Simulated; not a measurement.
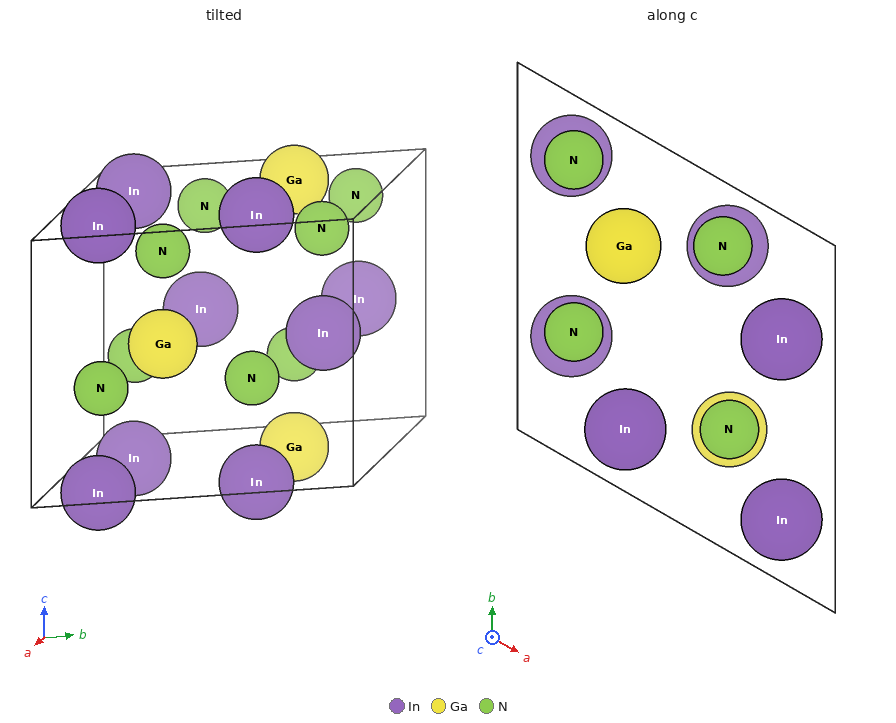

We look at a spheres-only model of the crystal slightly off an axis and along the c axis. Atoms at the boundary of the conventional unit cell (the box) are drawn once for each face, edge or corner they touch.

Unit-cell dimensions: a = 6.91 Å, b = 6.91 Å, c = 5.59 Å, α = 90.00°, β = 90.00°, γ = 120.00°.

**What is the chemical formula?**

In3GaN4. The cell holds 6 In, 2 Ga, 8 N, counting shared atoms by their share.

**Name the space group.**

P6_3mc (No. 186), with In on 6c, Ga on 2b, N on 6c and N on 2b.

The model was built from a structure listed in the Materials Project. Earlier steps of the study, as a rule a relaxation of our own, may have changed the cell and positions, so they can lie some per cent off the listed ones. It went into a calculation with the program.

The run behind this (16 atoms in its input, 2 SCF iterations) took 32 s on 4 threads of Intel Xeon Platinum 8488C (Sapphire Rapids), with a peak memory of 1.6 GiB. The host was shared with other jobs. The program was a development build.
